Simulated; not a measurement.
# Run report: Ti$_{4}$O$_{3}$, single-point calculation (part 2 of 2)

Ti$_{4}$O$_{3}$ (I4/mmm, 7 atoms in the cell); DFT r2SCAN+U, scalar-relativistic, plane waves, PAW, Ueff = 4 eV on Ti d, spin-polarised; cutoff 500 eV, 6×6×6 k-mesh, Gaussian smearing of 0.1 eV, collinear spins. The structure derives from a Materials Project entry.

Geometry of the input (Å; fractional positions):
```
-2.1345  2.1345  4.1061
2.1345  -2.1345  4.1061
2.1345  2.1345  -4.1061
Ti 0.0000  0.5000  0.5000
Ti 0.2726  0.2726  0.0000
Ti 0.5000  0.0000  0.5000
Ti 0.7274  0.7274  -0.0000
O  0.7500  0.2500  0.5000
O  0.0000  0.0000  0.0000
O  0.2500  0.7500  0.5000
```

## Output, continued
```
SCF iter  43: F=-11718.572040 eV  HF=-11718.571229 eV  |F-HF|=8.10e-4  |Δ(HF+E_count)|=   3.17e-3  Δρ=9.03e-4 (↑6.92e-4 ↓9.03e-4)  dr2=3.27e-4  dr2_τ=2.28e-5  dr2_m=3.73e-4  M=2.827 μB ∫|m|=5.775 μB  β_m=1.20  ethr=5.97e-8  ⟨swp⟩=3.3  Hψ=5210  notcnv=0  defer=155  κ⁻¹=2.3e-4(r=8)
SCF iter  44: F=-11718.571661 eV  HF=-11718.570899 eV  |F-HF|=7.62e-4  |Δ(HF+E_count)|=   3.31e-4  Δρ=9.91e-4 (↑8.02e-4 ↓9.91e-4)  dr2=4.69e-4  dr2_τ=2.90e-5  dr2_m=4.74e-4  M=2.833 μB ∫|m|=5.773 μB  β_m=1.20  ethr=5.97e-8  ⟨swp⟩=2.2  Hψ=4366  notcnv=0  defer=154  κ⁻¹=2.5e-4(r=8)
SCF iter  45: F=-11718.569376 eV  HF=-11718.567715 eV  |F-HF|=1.66e-3  |Δ(HF+E_count)|=   3.18e-3  Δρ=1.38e-3 (↑1.19e-3 ↓1.38e-3)  dr2=7.88e-4  dr2_τ=5.88e-5  dr2_m=1.00e-3  M=2.868 μB ∫|m|=5.774 μB  β_m=1.20  ethr=5.97e-8  ⟨swp⟩=3.2  Hψ=5109  notcnv=0  defer=154  κ⁻¹=1.8e-4(r=8)
SCF iter  46: F=-11718.580294 eV  HF=-11718.579059 eV  |F-HF|=1.24e-3  |Δ(HF+E_count)|=   1.13e-2  Δρ=1.01e-3 (↑9.84e-4 ↓1.01e-3)  dr2=2.67e-4  dr2_τ=3.50e-5  dr2_m=6.38e-4  M=2.599 μB ∫|m|=5.759 μB  β_m=1.20  ethr=5.97e-8  ⟨swp⟩=4.4  Hψ=7124  notcnv=0  defer=154  κ⁻¹=1.2e-4(r=8)
SCF iter  47: F=-11718.592899 eV  HF=-11718.588248 eV  |F-HF|=4.65e-3  |Δ(HF+E_count)|=   9.19e-3  Δρ=1.89e-3 (↑1.71e-3 ↓1.89e-3)  dr2=7.32e-4  dr2_τ=1.13e-4  dr2_m=2.11e-3  M=2.405 μB ∫|m|=5.751 μB  β_m=1.20  ethr=5.97e-8  ⟨swp⟩=3.3  Hψ=5704  notcnv=0  defer=161  κ⁻¹=3.0e-4(r=8)
SCF iter  48: F=-11718.577403 eV  HF=-11718.576491 eV  |F-HF|=9.12e-4  |Δ(HF+E_count)|=   1.18e-2  Δρ=7.76e-4 (↑7.26e-4 ↓7.76e-4)  dr2=6.88e-5  dr2_τ=1.95e-5  dr2_m=3.75e-4  M=2.667 μB ∫|m|=5.768 μB  β_m=1.20  ethr=5.97e-8  ⟨swp⟩=4.0  Hψ=6235  notcnv=0  defer=161  κ⁻¹=4.6e-5(r=8)
SCF iter  49: F=-11718.574347 eV  HF=-11718.573815 eV  |F-HF|=5.31e-4  |Δ(HF+E_count)|=   2.68e-3  Δρ=6.48e-4 (↑5.38e-4 ↓6.48e-4)  dr2=9.94e-5  dr2_τ=1.23e-5  dr2_m=2.28e-4  M=2.762 μB ∫|m|=5.773 μB  β_m=1.20  ethr=5.97e-8  ⟨swp⟩=3.2  Hψ=5388  notcnv=0  defer=151  κ⁻¹=5.5e-5(r=8)
SCF iter  50: F=-11718.573839 eV  HF=-11718.573303 eV  |F-HF|=5.36e-4  |Δ(HF+E_count)|=   5.12e-4  Δρ=6.60e-4 (↑5.43e-4 ↓6.60e-4)  dr2=1.07e-4  dr2_τ=1.26e-5  dr2_m=2.33e-4  M=2.779 μB ∫|m|=5.774 μB  β_m=1.20  ethr=5.97e-8  ⟨swp⟩=2.2  Hψ=4396  notcnv=0  defer=152  κ⁻¹=6.1e-5(r=8)
SCF iter  51: F=-11718.574308 eV  HF=-11718.573773 eV  |F-HF|=5.35e-4  |Δ(HF+E_count)|=   4.70e-4  Δρ=6.38e-4 (↑5.34e-4 ↓6.38e-4)  dr2=7.99e-5  dr2_τ=1.21e-5  dr2_m=2.24e-4  M=2.765 μB ∫|m|=5.773 μB  β_m=1.20  ethr=5.97e-8  ⟨swp⟩=2.3  Hψ=4279  notcnv=0  defer=152  κ⁻¹=2.9e-5(r=8)
SCF iter  52: F=-11718.574239 eV  HF=-11718.573723 eV  |F-HF|=5.16e-4  |Δ(HF+E_count)|=   4.99e-5  Δρ=6.41e-4 (↑5.47e-4 ↓6.41e-4)  dr2=8.89e-5  dr2_τ=1.25e-5  dr2_m=2.29e-4  M=2.767 μB ∫|m|=5.772 μB  β_m=1.20  ethr=5.97e-8  ⟨swp⟩=1.7  Hψ=2437  notcnv=0  defer=152  κ⁻¹=7.5e-6(r=8)
SCF iter  53: F=-11718.573922 eV  HF=-11718.573389 eV  |F-HF|=5.33e-4  |Δ(HF+E_count)|=   3.35e-4  Δρ=6.54e-4 (↑5.45e-4 ↓6.54e-4)  dr2=9.39e-5  dr2_τ=1.27e-5  dr2_m=2.33e-4  M=2.777 μB ∫|m|=5.773 μB  β_m=1.20  ethr=5.97e-8  ⟨swp⟩=2.1  Hψ=3866  notcnv=0  defer=152  κ⁻¹=1.2e-5(r=8)
SCF iter  54: F=-11718.572812 eV  HF=-11718.572147 eV  |F-HF|=6.65e-4  |Δ(HF+E_count)|=   1.24e-3  Δρ=7.48e-4 (↑6.19e-4 ↓7.48e-4)  dr2=1.43e-4  dr2_τ=1.64e-5  dr2_m=3.01e-4  M=2.809 μB ∫|m|=5.775 μB  β_m=1.20  ethr=5.97e-8  ⟨swp⟩=2.7  Hψ=4528  notcnv=0  defer=152  κ⁻¹=6.1e-6(r=8)
SCF iter  55: F=-11718.573879 eV  HF=-11718.573382 eV  |F-HF|=4.97e-4  |Δ(HF+E_count)|=   1.23e-3  Δρ=6.60e-4 (↑5.70e-4 ↓6.60e-4)  dr2=1.22e-4  dr2_τ=1.33e-5  dr2_m=2.42e-4  M=2.779 μB ∫|m|=5.772 μB  β_m=1.20  ethr=5.97e-8  ⟨swp⟩=2.5  Hψ=4510  notcnv=0  defer=152  κ⁻¹=8.0e-6(r=8)
SCF iter  56: F=-11718.573272 eV  HF=-11718.572712 eV  |F-HF|=5.60e-4  |Δ(HF+E_count)|=   6.70e-4  Δρ=6.99e-4 (↑5.94e-4 ↓6.99e-4)  dr2=1.38e-4  dr2_τ=1.47e-5  dr2_m=2.67e-4  M=2.797 μB ∫|m|=5.774 μB  ethr=5.97e-8  ⟨swp⟩=9.7  Hψ=10931  notcnv=0
Mixer restart at iter 56: flushing history
iteration 56: the SCF's residuals had fallen too slowly under its mixing. It goes on by minimising its free energy, and can end on another state than longer mixing would; under `scf.algorithm: density_mixing` no SCF does so, but by `scf.convergence.dm_fallback`
SCF iter  57: F=-11719.925435 eV  HF=-11719.865737 eV  |F-HF|=5.97e-2  |Δ(HF+E_count)|=    1.29e0  Δρ=1.46e-2 (↑4.44e-3 ↓1.46e-2)  dr2=1.03e-1  dr2_τ=3.41e-3  dr2_m=5.81e-2  M=0.344 μB ∫|m|=6.421 μB  ethr=5.97e-8  ⟨swp⟩=9.4  Hψ=22767  notcnv=0
SCF iter  58: F=-11720.164471 eV  HF=-11720.167831 eV  |F-HF|=3.36e-3  |Δ(HF+E_count)|=   3.02e-1  Δρ=2.18e-3 (↑1.38e-3 ↓2.18e-3)  dr2=6.24e-3  dr2_τ=1.19e-4  dr2_m=1.02e-3  M=0.430 μB ∫|m|=6.635 μB  ethr=5.97e-8  ⟨swp⟩=8.2  Hψ=14156  notcnv=0
SCF iter  59: F=-11720.168483 eV  HF=-11720.168760 eV  |F-HF|=2.78e-4  |Δ(HF+E_count)|=   9.29e-4  Δρ=4.49e-4 (↑3.41e-4 ↓4.49e-4)  dr2=3.13e-4  dr2_τ=9.29e-6  dr2_m=1.77e-5  M=0.443 μB ∫|m|=6.649 μB  ethr=5.97e-8  ⟨swp⟩=6.7  Hψ=12212  notcnv=0
SCF iter  60: F=-11720.168740 eV  HF=-11720.168754 eV  |F-HF|=1.44e-5  |Δ(HF+E_count)|=   5.85e-6  Δρ=1.01e-4 (↑1.01e-4 ↓8.74e-5)  dr2=1.72e-5  dr2_τ=4.78e-7  dr2_m=8.76e-7  M=0.453 μB ∫|m|=6.650 μB  ethr=5.97e-8  ⟨swp⟩=4.8  Hψ=9966  notcnv=0
SCF iter  61: F=-11720.168749 eV  HF=-11720.168751 eV  |F-HF|=1.50e-6  |Δ(HF+E_count)|=   3.38e-6  Δρ=2.66e-5 (↑2.66e-5 ↓2.60e-5)  dr2=1.94e-6  dr2_τ=3.17e-8  dr2_m=1.08e-7  M=0.452 μB ∫|m|=6.650 μB  ethr=2.61e-8  ⟨swp⟩=3.3  Hψ=7536  notcnv=0
SCF iter  62: F=-11720.168750 eV  HF=-11720.168751 eV  |F-HF|=1.15e-7  |Δ(HF+E_count)|=   3.90e-7  Δρ=1.03e-5 (↑7.66e-6 ↓1.03e-5)  dr2=1.65e-7  dr2_τ=3.27e-9  dr2_m=1.58e-8  M=0.452 μB ∫|m|=6.650 μB  ethr=2.94e-9  ⟨swp⟩=2.3  Hψ=7217  notcnv=0
SCF iter  63: F=-11720.168750 eV  HF=-11720.168750 eV  |F-HF|=3.06e-9  |Δ(HF+E_count)|=   2.36e-8  Δρ=1.35e-6 (↑9.33e-7 ↓1.35e-6)  dr2=4.06e-9  dr2_τ=6.66e-11  dr2_m=2.60e-10  M=0.452 μB ∫|m|=6.651 μB  ethr=1.52e-10  ⟨swp⟩=3.2  Hψ=8686  notcnv=0
SCF iter  64: F=-11720.168750 eV  HF=-11720.168750 eV  |F-HF|=3.06e-9  |Δ(HF+E_count)|=  3.64e-12  Δρ=1.35e-6 (↑9.34e-7 ↓1.35e-6)  dr2=4.06e-9  dr2_τ=6.67e-11  dr2_m=2.60e-10  M=0.452 μB ∫|m|=6.651 μB  ethr=6.15e-12  ⟨swp⟩=1.6  Hψ=7773  notcnv=0
SCF 1 converged in 64 iterations: F = -11720.168750 eV  dr2 = 4.06e-9
  greatest PAW one-centre occupation: 1.006 electrons in one spin orbital (limit 2), on the Ti atom at site 3 (counted from 0), in its partial waves of l = 1
```

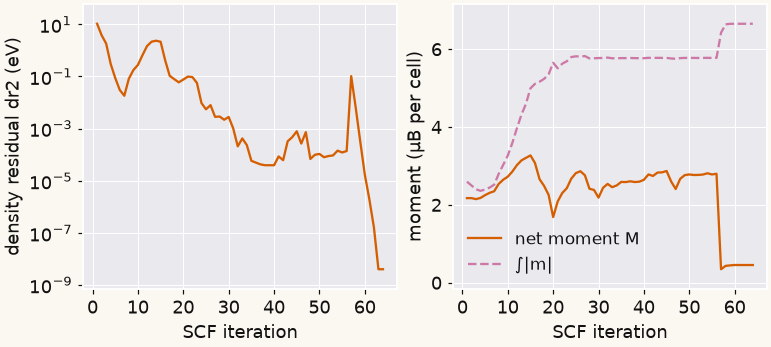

*Convergence of the self-consistent field: density residual dr2 and magnetic moment against the SCF iteration.*

The residual falls unevenly and jumps up by a factor of two or more 9 times on the way down. The net moment goes from 2.2 to 0.5 μB per cell, with excursions between 0.3 and 3.3 on the way.

```
SCF converged after 64 iterations
Magnetization: 0.4522 μB (33.2261 up, 32.7739 down)
Absolute magnetization: 6.6307 μB (∫|ρ↑−ρ↓|, with the PAW one-centre terms)
Spin contamination: 3.1442 ħ² per cell (⟨S²⟩ above its minimum at these occupations)
Per-site moments (μB) at R_I (Å): [(-1.071372147129215, 0.846879647625), (1.2846921060442265, 0.8837944735152816), (-1.071372147129215, 0.846879647625), (1.2846921060442265, 0.8837944735152816), (-0.007785243368106787, 0.846879647625), (0.015582106952003419, 0.8804756730000001), (-0.007785243368106675, 0.846879647625)]
Free energy (F): -11720.168750 eV
Harris-Foulkes:  -11720.168750 eV  (|F-HF|=3.06e-9)
Internal energy: -11720.165429 eV  (E = F + TS)
E sigma→0 (E₀):  -11720.167090 eV
Entropy (-TS):   -0.003322 eV (-0.475 meV/atom)
Fermi energy:    16.546497 eV
--- Per-component energies (eV) ---
  E_band       = -485.250552
  E_kinetic    = 1651.072949
  E_local      = -3627.440705  (includes V_loc(G=0)·N_el)
  E_nonlocal   = 189.816169
  E_hartree    = 1479.605705
  E_xc         = -601.181999
  E_vxc        = -860.178627  (∫ρ·V_xc dr)
  E_hubbard    = 8.131776  (on-site DFT+U / exact-exchange correction)
  E_vhub       = -5.898893  (the Hubbard potential's part of the band-sum identity)
  E_paw        = -4720.133784  (= ΣΔE_a)
  E_vpaw       = -848.771462  (= ΣTr[D̂ρ^β])
  E_aug_tail   = 0.003475  (compensation charges beyond the density's cutoff)
  E_vtau       = 56.936521  (kinetic-family band-sum trace: ∫τ·v_τ [+ j·A + Jᵃ·Aᵃ] dr)
  E_ewald      = -6098.929365
  E_core_change = -1.109651  (= ΣΔE_core)
  E_smearing   = -0.003322  (= −TS)
  E_closure    = -0.000000  (closes the sum)
  Σ components = -11720.168750   (vs F -11720.168750, Δ=0.00e0)
--- Forces (eV/Å), atoms counted from 1 ---
  atom   1  Ti     0.00000000     0.00000000     0.00000000
  atom   2  Ti     0.00000000    -0.00000000    -0.16949106
  atom   3  Ti     0.00000000     0.00000000     0.00000000
  atom   4  Ti     0.00000000     0.00000000     0.16949106
  atom   5  O      0.00000000     0.00000000     0.00000000
  atom   6  O     -0.00000000     0.00000000     0.00000000
  atom   7  O      0.00000000    -0.00000000     0.00000000
  max |Σ_I F_I| component: 1.73e-18 eV/Å
--- Stress (GPa, compression-positive) ---
       26.576169       0.000000       0.000000
        0.000000      26.576169      -0.000000
       -0.000000       0.000000      37.025513
  P = ⅓ Tr σ = 30.0593 GPa (300.593 kbar)
--- Band table (eV; the first three rows and the last of 60) ---
  k-point 0 ↑: bands = ["-43.3609", "-43.3012", "-41.7565", "-41.7038", "-18.9605", "-18.9605", "-18.7404", "-18.7404", "-18.6288", "-18.5234", "-17.5271", "-17.5271", "-17.4516", "-17.3534", "-16.2157", "-16.2157", "-6.2961", "-5.2931", "-4.9617", "8.9606", "9.0440", "9.0488", "9.0488", "9.8343", "9.8343", "10.9282", "10.9282", "11.0745", "13.3565", "13.9882", "13.9882", "14.5745", "14.5745", "15.3534", "19.0449", "19.4986", "19.7377", "19.7377", "19.9076", "20.0129", "20.0916", "20.5750"]
  k-point 1 ↑: bands = ["-43.3537", "-43.3030", "-41.7517", "-41.7168", "-19.0148", "-18.8953", "-18.8302", "-18.7263", "-18.6003", "-18.5445", "-17.5769", "-17.4757", "-17.4324", "-17.3656", "-16.2554", "-16.1834", "-6.0975", "-5.2292", "-4.8530", "8.3997", "8.5445", "9.0707", "9.1028", "9.5308", "9.9880", "10.1406", "10.5314", "10.9681", "13.6850", "14.1695", "14.2306", "14.6487", "14.6617", "16.1946", "19.5872", "19.6136", "19.7379", "19.8472", "20.0709", "20.2695", "20.4328", "20.5557"]
  k-point 2 ↑: bands = ["-43.3354", "-43.3048", "-41.7378", "-41.7365", "-19.1233", "-19.0031", "-18.7625", "-18.6981", "-18.5929", "-18.5451", "-17.6830", "-17.3990", "-17.3905", "-17.3789", "-16.3254", "-16.1155", "-5.6815", "-5.1139", "-4.6442", "7.6949", "7.7551", "8.4289", "9.1123", "9.2385", "9.5267", "9.7437", "9.9511", "10.5535", "14.0620", "14.5684", "14.8098", "14.9451", "15.2705", "17.8226", "18.9406", "19.2780", "19.8175", "19.9312", "20.1472", "20.3449", "20.9308", "21.3825"]
  k-point 29 ↓: bands = ["-43.3100", "-43.2410", "-41.6151", "-41.5515", "-18.8621", "-18.8378", "-18.8378", "-18.7216", "-18.4225", "-18.4225", "-17.4122", "-17.4122", "-17.2035", "-17.2035", "-16.1825", "-16.0902", "-5.7592", "-5.7326", "-5.0379", "8.2942", "8.9659", "8.9659", "10.1103", "10.2188", "10.2188", "10.5483", "11.0600", "11.0600", "13.0096", "13.7356", "13.7454", "13.7454", "17.2650", "17.3110", "18.6866", "18.6866", "19.6706", "20.0478", "20.4183", "20.5121", "20.5560", "20.5560"]
Occupation matrices written to [file]
--- Löwdin populations: 7 sites ---
  site symbol       q [e]    m [muB]
     0     Ti     11.2866    -1.6392
     1     Ti     11.2297     1.8640
     2     Ti     11.2866    -1.6392
     3     Ti     11.2297     1.8640
     4      O      6.8467    -0.0129
     5      O      6.8921     0.0275
     6      O      6.8467    -0.0129
  spilling = 0.005789 (of n_electrons = 66.000000)
```

## File populations.tsv
```
# site	symbol	l	j	q_up	q_dn
# orbitals = lowdin
# n_electrons = 66.000000
# spilling = 0.005789
# projection_atom_Ti: [Ne] 3s2 3p6 3d2 4s2
# projection_atom_O: [He] 2s2 2p4
0	Ti	0_3S	-	0.959757	0.957354
0	Ti	0_4S	-	0.288994	0.307675
0	Ti	1_3P	-	2.994343	2.992623
0	Ti	2_3D	-	0.580580	2.205239
1	Ti	0_3S	-	0.958413	0.961125
1	Ti	0_4S	-	0.285716	0.259184
1	Ti	1_3P	-	2.992133	2.994104
1	Ti	2_3D	-	2.310589	0.468435
2	Ti	0_3S	-	0.959757	0.957354
2	Ti	0_4S	-	0.288994	0.307675
2	Ti	1_3P	-	2.994343	2.992623
2	Ti	2_3D	-	0.580580	2.205239
3	Ti	0_3S	-	0.958413	0.961125
3	Ti	0_4S	-	0.285716	0.259184
3	Ti	1_3P	-	2.992133	2.994104
3	Ti	2_3D	-	2.310589	0.468435
4	O	0_2S	-	0.861230	0.861921
4	O	1_2P	-	2.555680	2.567846
5	O	0_2S	-	0.875020	0.871812
5	O	1_2P	-	2.584741	2.560492
6	O	0_2S	-	0.861230	0.861921
6	O	1_2P	-	2.555680	2.567846
```

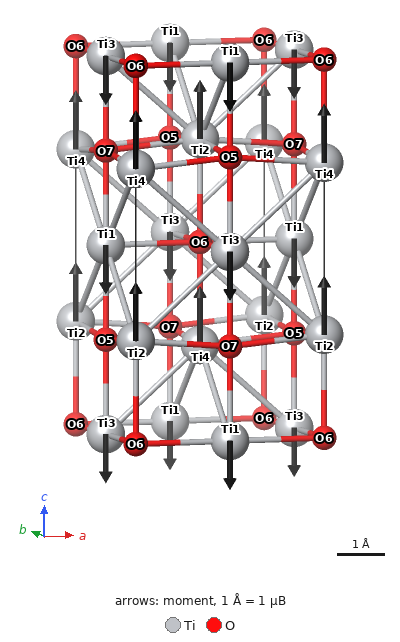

*Magnetic moments of the sites as black arrows (ball-and-stick view of the cell 2 times as large as that of the calculation, set on its symmetry axes, seen slightly off an axis; atoms are numbered from 1 in the order of the input); small moments hardly show. The run is collinear, so the axis drawn is arbitrary.*

Site moments: Ti2, Ti4 (1.28 μB); Ti1, Ti3 (−1.07 μB). They are counted near the atoms and needn't add up to the moment of the cell.

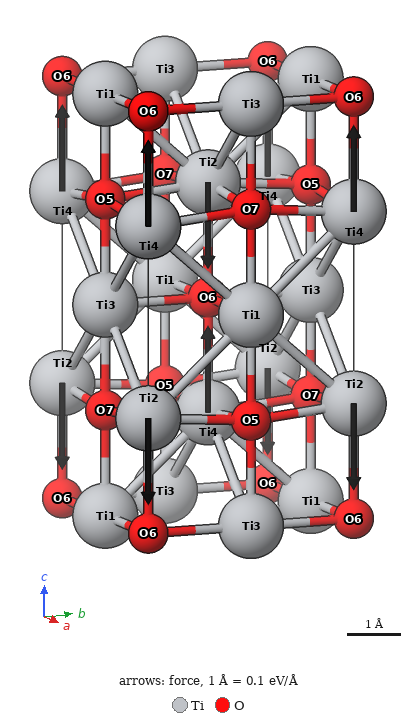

*Forces on the atoms as black arrows (ball-and-stick view of the cell 2 times as large as that of the calculation, set on its symmetry axes, seen slightly off an axis; atoms are numbered from 1 in the order of the input).*

The largest act on Ti2, Ti4 (0.17 eV/Å). The geometry is not a stationary point of this energy.

## Key numbers

```json
{"quantity": "outcome", "value": "converged"}
{"quantity": "space group (tolerance 0.01 Å)", "value": "I4/mmm (139)"}
{"quantity": "electrons treated", "value": "66"}
{"quantity": "free energy", "value": "−11720.1688 eV"}
{"quantity": "Fermi energy", "value": "16.546 eV"}
{"quantity": "gap on the k-point mesh", "value": "none (metallic)"}
{"quantity": "net moment of the cell", "value": "0.45 μB"}
{"quantity": "integrated absolute moment", "value": "6.63 μB"}
{"quantity": "pressure", "value": "30.06 GPa"}
{"quantity": "largest force (length of the vector)", "value": "0.169 eV/Å"}
{"quantity": "hardware", "value": "2 threads of Intel Xeon (Sapphire Rapids), 32 GiB of memory available, shared host"}
{"quantity": "wall time", "value": "2.1 min (CPU time 4 min)"}
{"quantity": "peak memory", "value": "1.1 GiB"}
```

## Notes

The electronic state found may not be the lowest one. The cell is under a pressure of 30 GPa at this level, so it is not at its volume of zero pressure.
